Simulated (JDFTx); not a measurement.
Zr: geometry relaxation (part 2 of 2)

The same run, continued: Zr (P6₃/mmc, 2 atoms in the cell); Kohn-Sham DFT of a periodic cell, RPBE, SG15-PBE-1.2, no spin polarisation (JDFTx 1.7.0 (patched build)); cutoff 1088.45 eV, 2×2×1 k-mesh, fermi-dirac of 0.05 eV. The structure derives from an entry of the Crystallography Open Database. The settings are looser than a standard set-up, so the numbers are not reference values.

Geometry of the input (Å; fractional positions):
```
3.2320  0.0000  0.0000
-1.6160  2.7990  0.0000
0.0000  0.0000  5.1470
Zr 0.6667  0.3333  0.7500
Zr 0.3333  0.6667  0.2500
```

The program's output, continued:
```
# Energy components:
   Eewald =      -77.6601506488641036
       EH =       14.3063501837786085
     Eloc =      -60.4299400350483040
      Enl =       12.6866499249246836
      Exc =      -11.9048559762603077
       KE =       28.0332922717062303
-------------------------------------
     Etot =      -94.9686542797632001
       TS =        0.0019449824158843
-------------------------------------
        F =      -94.9705992621790784

LatticeMinimize: Iter:   2  F: -94.970599262179078  |grad|_K:  1.955e-02  alpha:  1.000e+00  linmin:  8.294e-01

-------- Electronic minimization -----------
Will mix electronic density at each iteration.
	FillingsUpdate:  mu: +0.519551194  nElectrons: 24.000000
	FillingsUpdate:  mu: +0.482354179  nElectrons: 24.000000
SCF: Cycle:  0   F: -94.961166891433606   dF: -8.575e-02   |Residual|: 1.752e-01   |deigs|: 5.573e-03
	FillingsUpdate:  mu: +0.489136692  nElectrons: 24.000000
SCF: Cycle:  1   F: -94.969923569296384   dF: -8.757e-03   |Residual|: 8.208e-02   |deigs|: 2.132e-02
	FillingsUpdate:  mu: +0.493926574  nElectrons: 24.000000
[... 10 further cycles ...]
SCF: Cycle: 12   F: -94.973286490285503   dF: -2.575e-10   |Residual|: 2.158e-06   |deigs|: 1.153e-06
	FillingsUpdate:  mu: +0.491943397  nElectrons: 24.000000
SCF: Cycle: 13   F: -94.973286490421955   dF: -1.365e-10   |Residual|: 7.162e-06   |deigs|: 1.117e-06
SCF: Converged (|Delta E|<1.000000e-09 for 2 iters).

Setting wave functions to eigenvectors of Hamiltonian
# Lattice vectors:
R =
[      6.62053     -3.31027            0  ]
[            0      5.73355            0  ]
[            0            0      8.35801  ]
unit cell volume = 317.263

# Strain tensor in Cartesian coordinates:
[     0.083984            0            0  ]
[            0     0.083984            0  ]
[            0            0     -0.14069  ]

# Stress tensor in Cartesian coordinates [Eh/a0^3]:
[  8.94732e-05            0            0  ]
[            0  8.94732e-05            0  ]
[            0            0  8.05655e-05  ]

# Ionic positions in cartesian coordinates:
ion Zr   3.310267428373844   1.911183790836308   6.268509656718632 1
ion Zr  -0.000000000000000   3.822367581672617   2.089503218934854 1

# Forces in Cartesian coordinates:
force Zr   0.000000000000000   0.000000000000000  -0.000000000000000 1
force Zr  -0.000000000000000   0.000000000000000   0.000000000000000 1

# Energy components:
   Eewald =      -76.3072458487477689
       EH =       14.7595855889303813
     Eloc =      -62.1231904256381284
      Enl =       12.6773493679545801
      Exc =      -11.8454346659367697
       KE =       27.8674119559661548
-------------------------------------
     Etot =      -94.9715240274715597
       TS =        0.0017624629503922
-------------------------------------
        F =      -94.9732864904219554

LatticeMinimize: Iter:   3  F: -94.973286490421955  |grad|_K:  7.000e-03  alpha:  1.000e+00  linmin:  6.093e-01

-------- Electronic minimization -----------
Will mix electronic density at each iteration.
	FillingsUpdate:  mu: +0.491943397  nElectrons: 24.000000
	FillingsUpdate:  mu: +0.513263765  nElectrons: 24.000000
SCF: Cycle:  0   F: -94.970772427992841   dF: -6.172e-03   |Residual|: 6.922e-02   |deigs|: 5.223e-04
	FillingsUpdate:  mu: +0.508665814  nElectrons: 24.000000
SCF: Cycle:  1   F: -94.973110688758425   dF: -2.338e-03   |Residual|: 2.800e-02   |deigs|: 9.959e-03
	FillingsUpdate:  mu: +0.505819288  nElectrons: 24.000000
[... 9 further cycles ...]
SCF: Cycle: 11   F: -94.973624332074820   dF: -3.054e-11   |Residual|: 2.080e-05   |deigs|: 6.810e-07
	FillingsUpdate:  mu: +0.506306653  nElectrons: 24.000000
SCF: Cycle: 12   F: -94.973624332097629   dF: -2.281e-11   |Residual|: 1.518e-05   |deigs|: 2.709e-06
SCF: Converged (|Delta E|<1.000000e-09 for 2 iters).

Setting wave functions to eigenvectors of Hamiltonian
# Lattice vectors:
R =
[      6.56074     -3.28037            0  ]
[            0      5.68177            0  ]
[            0            0      8.29206  ]
unit cell volume = 309.1

# Strain tensor in Cartesian coordinates:
[    0.0741939            0            0  ]
[            0    0.0741939            0  ]
[            0            0     -0.14747  ]

# Stress tensor in Cartesian coordinates [Eh/a0^3]:
[ -2.25948e-07            0            0  ]
[            0 -2.25948e-07            0  ]
[            0            0 -1.93546e-05  ]

# Ionic positions in cartesian coordinates:
ion Zr   3.280370536807424   1.893922812443179   6.219045373038602 1
ion Zr   0.000000000000000   3.787845624886358   2.073015124374618 1

# Forces in Cartesian coordinates:
force Zr   0.000000000000000   0.000000000000000  -0.000000000000000 1
force Zr  -0.000000000000000   0.000000000000000  -0.000000000000000 1

# Energy components:
   Eewald =      -76.9770210170499922
       EH =       14.4880599208368928
     Eloc =      -61.2239094708684135
      Enl =       12.6826826981262410
      Exc =      -11.8673298932178941
       KE =       27.9256764075438682
-------------------------------------
     Etot =      -94.9718413546293050
       TS =        0.0017829774683169
-------------------------------------
        F =      -94.9736243320976286

LatticeMinimize: Iter:   4  F: -94.973624332097629  |grad|_K:  8.801e-04  alpha:  1.000e+00  linmin:  5.396e-01

-------- Electronic minimization -----------
Will mix electronic density at each iteration.
	FillingsUpdate:  mu: +0.506306653  nElectrons: 24.000000
	FillingsUpdate:  mu: +0.505370254  nElectrons: 24.000000
SCF: Cycle:  0   F: -94.973620138701776   dF: -9.112e-05   |Residual|: 5.361e-03   |deigs|: 6.076e-06
	FillingsUpdate:  mu: +0.505529464  nElectrons: 24.000000
SCF: Cycle:  1   F: -94.973627100914854   dF: -6.962e-06   |Residual|: 2.566e-03   |deigs|: 5.919e-04
	FillingsUpdate:  mu: +0.505639796  nElectrons: 24.000000
[... 6 further cycles ...]
SCF: Cycle:  8   F: -94.973630278517362   dF: -2.099e-10   |Residual|: 1.274e-05   |deigs|: 1.155e-07
	FillingsUpdate:  mu: +0.505584105  nElectrons: 24.000000
SCF: Cycle:  9   F: -94.973630278587663   dF: -7.030e-11   |Residual|: 1.385e-05   |deigs|: 7.121e-07
SCF: Converged (|Delta E|<1.000000e-09 for 2 iters).

Setting wave functions to eigenvectors of Hamiltonian
# Lattice vectors:
R =
[      6.56076     -3.28038            0  ]
[            0      5.68178            0  ]
[            0            0      8.30608  ]
unit cell volume = 309.624

# Strain tensor in Cartesian coordinates:
[    0.0741964            0            0  ]
[            0    0.0741964            0  ]
[            0            0    -0.146029  ]

# Stress tensor in Cartesian coordinates [Eh/a0^3]:
[  2.61873e-06            0            0  ]
[            0  2.61873e-06            0  ]
[            0            0 -3.61637e-06  ]

# Ionic positions in cartesian coordinates:
ion Zr   3.280378114741838   1.893927187565653   6.229557342351991 1
ion Zr   0.000000000000000   3.787854375131306   2.076519114145796 1

# Forces in Cartesian coordinates:
force Zr  -0.000000000000000  -0.000000000000000  -0.000000000000000 1
force Zr   0.000000000000000  -0.000000000000000   0.000000000000000 1

# Energy components:
   Eewald =      -76.9391969740885031
       EH =       14.5005751156115004
     Eloc =      -61.2710718765848981
      Enl =       12.6823584662734437
      Exc =      -11.8656423201073089
       KE =       27.9211273495495362
-------------------------------------
     Etot =      -94.9718502393462387
       TS =        0.0017800392414301
-------------------------------------
        F =      -94.9736302785876632

LatticeMinimize: Iter:   5  F: -94.973630278587663  |grad|_K:  2.357e-04  alpha:  1.000e+00  linmin: -6.973e-01

-------- Electronic minimization -----------
Will mix electronic density at each iteration.
	FillingsUpdate:  mu: +0.505584105  nElectrons: 24.000000
	FillingsUpdate:  mu: +0.505891919  nElectrons: 24.000000
SCF: Cycle:  0   F: -94.973629776993533   dF: -7.915e-06   |Residual|: 1.231e-03   |deigs|: 4.471e-07
	FillingsUpdate:  mu: +0.505819826  nElectrons: 24.000000
SCF: Cycle:  1   F: -94.973630689318824   dF: -9.123e-07   |Residual|: 6.458e-04   |deigs|: 8.556e-05
	FillingsUpdate:  mu: +0.505753068  nElectrons: 24.000000
[... 3 further cycles ...]
SCF: Cycle:  5   F: -94.973630832481263   dF: -5.858e-10   |Residual|: 4.688e-06   |deigs|: 5.713e-07
	FillingsUpdate:  mu: +0.505759406  nElectrons: 24.000000
SCF: Cycle:  6   F: -94.973630832681778   dF: -2.005e-10   |Residual|: 3.258e-06   |deigs|: 7.051e-07
SCF: Converged (|Delta E|<1.000000e-09 for 2 iters).

Setting wave functions to eigenvectors of Hamiltonian
# Lattice vectors:
R =
[      6.55902     -3.27951            0  ]
[            0      5.68028            0  ]
[            0            0      8.30899  ]
unit cell volume = 309.569

# Strain tensor in Cartesian coordinates:
[    0.0739124            0            0  ]
[            0    0.0739124            0  ]
[            0            0     -0.14573  ]

# Stress tensor in Cartesian coordinates [Eh/a0^3]:
[  8.70013e-07            0            0  ]
[            0  8.70013e-07            0  ]
[            0            0 -1.17717e-06  ]

# Ionic positions in cartesian coordinates:
ion Zr   3.279510815667583   1.893426452211683   6.231741367374934 1
ion Zr  -0.000000000000000   3.786852904423368   2.077247122486787 1

# Forces in Cartesian coordinates:
force Zr   0.000000000000000  -0.000000000000000  -0.000000000000000 1
force Zr   0.000000000000000  -0.000000000000000   0.000000000000000 1

# Energy components:
   Eewald =      -76.9458145868596688
       EH =       14.4969798815940702
     Eloc =      -61.2610085210176152
      Enl =       12.6823970706063349
      Exc =      -11.8657095998985280
       KE =       27.9213049679328655
-------------------------------------
     Etot =      -94.9718507876425235
       TS =        0.0017800450392485
-------------------------------------
        F =      -94.9736308326817777

LatticeMinimize: Iter:   6  F: -94.973630832681778  |grad|_K:  7.754e-05  alpha:  1.000e+00  linmin: -9.999e-01

-------- Electronic minimization -----------
Will mix electronic density at each iteration.
	FillingsUpdate:  mu: +0.505759406  nElectrons: 24.000000
	FillingsUpdate:  mu: +0.505907157  nElectrons: 24.000000
SCF: Cycle:  0   F: -94.973630675428765   dF: -1.663e-06   |Residual|: 5.700e-04   |deigs|: 9.828e-08
	FillingsUpdate:  mu: +0.505872984  nElectrons: 24.000000
SCF: Cycle:  1   F: -94.973630871892240   dF: -1.965e-07   |Residual|: 2.982e-04   |deigs|: 4.148e-05
	FillingsUpdate:  mu: +0.505841356  nElectrons: 24.000000
[... 2 further cycles ...]
SCF: Cycle:  4   F: -94.973630903306443   dF: -4.979e-10   |Residual|: 4.843e-06   |deigs|: 3.158e-06
	FillingsUpdate:  mu: +0.505844222  nElectrons: 24.000000
SCF: Cycle:  5   F: -94.973630903441631   dF: -1.352e-10   |Residual|: 2.263e-06   |deigs|: 2.975e-07
SCF: Converged (|Delta E|<1.000000e-09 for 2 iters).

Setting wave functions to eigenvectors of Hamiltonian
# Lattice vectors:
R =
[      6.55821     -3.27911            0  ]
[            0      5.67958            0  ]
[            0            0      8.31029  ]
unit cell volume = 309.541

# Strain tensor in Cartesian coordinates:
[    0.0737796            0            0  ]
[            0    0.0737796            0  ]
[            0            0    -0.145596  ]

# Stress tensor in Cartesian coordinates [Eh/a0^3]:
[  6.05769e-08            0            0  ]
[            0  6.05769e-08            0  ]
[            0            0 -9.40196e-08  ]

# Ionic positions in cartesian coordinates:
ion Zr   3.279105478377141   1.893192430617943   6.232719936963282 1
ion Zr  -0.000000000000000   3.786384861235887   2.077573312349574 1

# Forces in Cartesian coordinates:
force Zr  -0.000000000000000   0.000000000000000   0.000000000000000 1
force Zr  -0.000000000000000  -0.000000000000000  -0.000000000000000 1

# Energy components:
   Eewald =      -76.9490600653183350
       EH =       14.4952628344167369
     Eloc =      -61.2561471801133948
      Enl =       12.6824216985310709
      Exc =      -11.8657506657863188
       KE =       27.9214225347586478
-------------------------------------
     Etot =      -94.9718508435115893
       TS =        0.0017800599300437
-------------------------------------
        F =      -94.9736309034416308

LatticeMinimize: Iter:   7  F: -94.973630903441631  |grad|_K:  5.791e-06  alpha:  1.000e+00  linmin: -9.950e-01
LatticeMinimize: Converged (|Delta F|<1.000000e-06 for 2 iters).

Dumping 'run.eigStats' ...
	eMin: -1.277498 at state 0 ( [ +0.000000 +0.000000 +0.000000 ] spin 0 )
	HOMO: +0.504559 at state 1 ( [ +0.000000 +0.500000 +0.000000 ] spin 0 )
	mu  : +0.505844
	LUMO: +0.535135 at state 0 ( [ +0.000000 +0.000000 +0.000000 ] spin 0 )
	eMax: +0.723070 at state 1 ( [ +0.000000 +0.500000 +0.000000 ] spin 0 )
	HOMO-LUMO gap: +0.030576
	Optical gap  : +0.099265 at state 1 ( [ +0.000000 +0.500000 +0.000000 ] spin 0 )
Done!
```

Trajectory as extended XYZ (Å, eV, eV/Å), 8 frames, from step=0 to step=7:
```
2
Lattice="3.2320 0.0000 0.0000 -1.6160 2.7990 0.0000 0.0000 0.0000 5.1470" Properties=species:S:1:pos:R:3:forces:R:3 step=0 energy=-2583.37072
Zr    1.6160    0.9330    3.8603    0.0000   0.0000   0.0000
Zr    0.0000    1.8660    1.2868    0.0000   0.0000   0.0000
2
Lattice="3.2986 0.0000 0.0000 -1.6493 2.8567 0.0000 0.0000 0.0000 4.9086" Properties=species:S:1:pos:R:3:forces:R:3 step=1 energy=-2583.86466
Zr    1.6493    0.9522    3.6815    0.0000   0.0000   0.0000
Zr    0.0000    1.9045    1.2272    0.0000   0.0000   0.0000
2
Lattice="3.4916 0.0000 0.0000 -1.7458 3.0239 0.0000 0.0000 0.0000 4.1961" Properties=species:S:1:pos:R:3:forces:R:3 step=2 energy=-2584.28166
Zr    1.7458    1.0080    3.1471    0.0000   0.0000   0.0000
Zr    0.0000    2.0159    1.0490    0.0000   0.0000   0.0000
2
Lattice="3.5034 0.0000 0.0000 -1.7517 3.0341 0.0000 0.0000 0.0000 4.4229" Properties=species:S:1:pos:R:3:forces:R:3 step=3 energy=-2584.35478
Zr    1.7517    1.0114    3.3172    0.0000   0.0000   0.0000
Zr    0.0000    2.0227    1.1057    0.0000   0.0000   0.0000
2
Lattice="3.4718 0.0000 0.0000 -1.7359 3.0067 0.0000 0.0000 0.0000 4.3880" Properties=species:S:1:pos:R:3:forces:R:3 step=4 energy=-2584.36397
Zr    1.7359    1.0022    3.2910    0.0000   0.0000   0.0000
Zr    0.0000    2.0044    1.0970    0.0000   0.0000   0.0000
2
Lattice="3.4718 0.0000 0.0000 -1.7359 3.0067 0.0000 0.0000 0.0000 4.3954" Properties=species:S:1:pos:R:3:forces:R:3 step=5 energy=-2584.36414
Zr    1.7359    1.0022    3.2965    0.0000   0.0000   0.0000
Zr    0.0000    2.0044    1.0988    0.0000   0.0000   0.0000
2
Lattice="3.4709 0.0000 0.0000 -1.7354 3.0059 0.0000 0.0000 0.0000 4.3969" Properties=species:S:1:pos:R:3:forces:R:3 step=6 energy=-2584.36415
Zr    1.7354    1.0020    3.2977    0.0000   0.0000   0.0000
Zr    0.0000    2.0039    1.0992    0.0000   0.0000   0.0000
2
Lattice="3.4705 0.0000 0.0000 -1.7352 3.0055 0.0000 0.0000 0.0000 4.3976" Properties=species:S:1:pos:R:3:forces:R:3 step=7 energy=-2584.36415
Zr    1.7352    1.0018    3.2982    0.0000   0.0000   0.0000
Zr    0.0000    2.0037    1.0994    0.0000   0.0000   0.0000
```

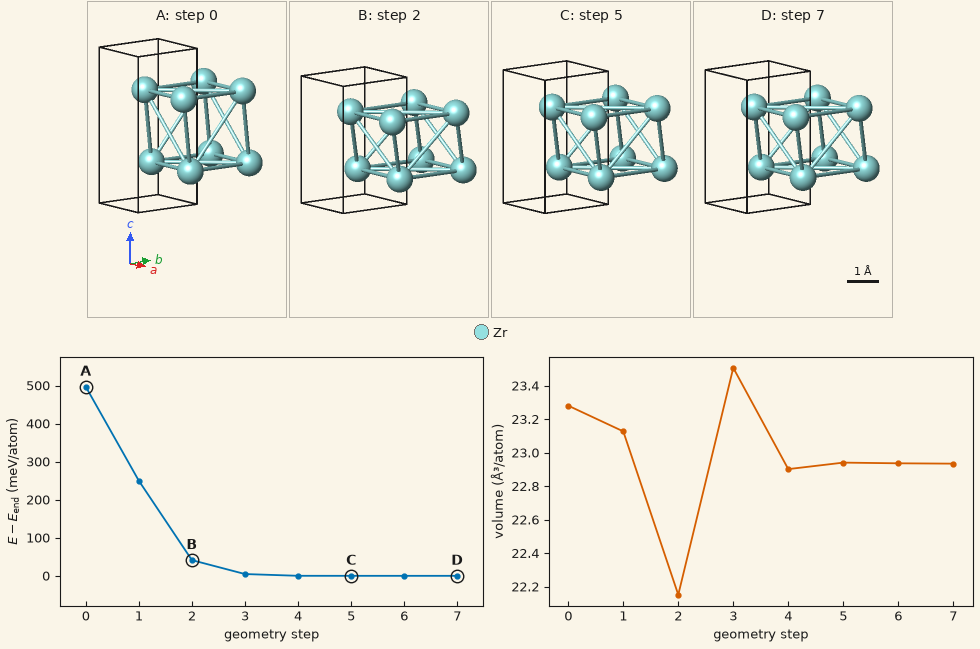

Figure 1. Frames of the relaxation (ball-and-stick view of the cell of the calculation, repeated 2 × 2 × 1, seen slightly off an axis) above the curves, on which the letters mark them (steps are counted from 0).

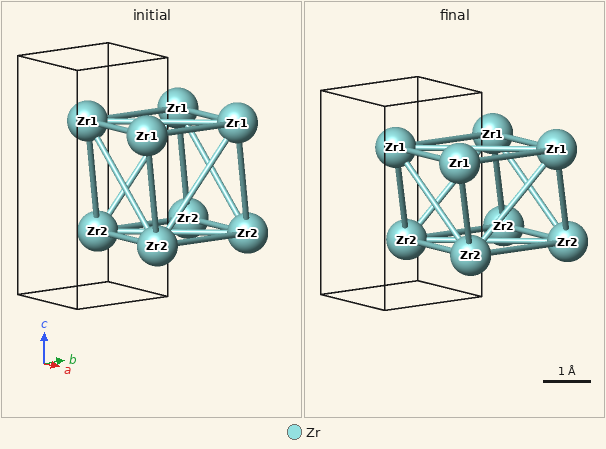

Figure 2. Before (left) and after (right) the relaxation, at one scale (ball-and-stick view of the cell of the calculation, repeated 2 × 2 × 1, seen slightly off an axis). The atoms keep their places relative to the cell (all moves are under 0.005 Å). The drawn cell changes as follows: a = b 3.232 → 3.470 Å (+7.4 %), c 5.147 → 4.398 Å (−14.6 %); the volume changes by −1.5 %. Distances before and after: Zr1–Zr1 3.232 → 3.470 Å, Zr1–Zr2 3.179 → 2.975 Å. The space group stays P6_3/mmc (No. 194). After 7 geometry steps the energy has fallen by 497 meV per atom. All forces vanish by symmetry, so only the cell relaxes. (Atoms are counted from 1 in the order of the input.)

Key numbers:

- outcome: converged
- space group (tolerance 0.01 Å): P6₃/mmc (194)
- electrons treated: 24
- free energy: −2584.3642 eV
- Fermi energy: 13.765 eV
- gap on the k-point mesh: none (metallic)
- pressure: 0.00 GPa
- final volume: 45.87 Å³
- largest force (length of the vector) at the end: under 0.001 eV/Å
- final cell: a = 3.470 Å, b = 3.470 Å, c = 4.398 Å, α = 90.00°, β = 90.00°, γ = 120.00°

Remarks:

Settings noted for this run: functional set to RPBE. The settings depart from the standard set-up of this series, which can bear on the numbers. Points of doubt noted for this run: coarse mesh.

Hardware: one thread of Arm Neoverse V1. The host was shared with other jobs.
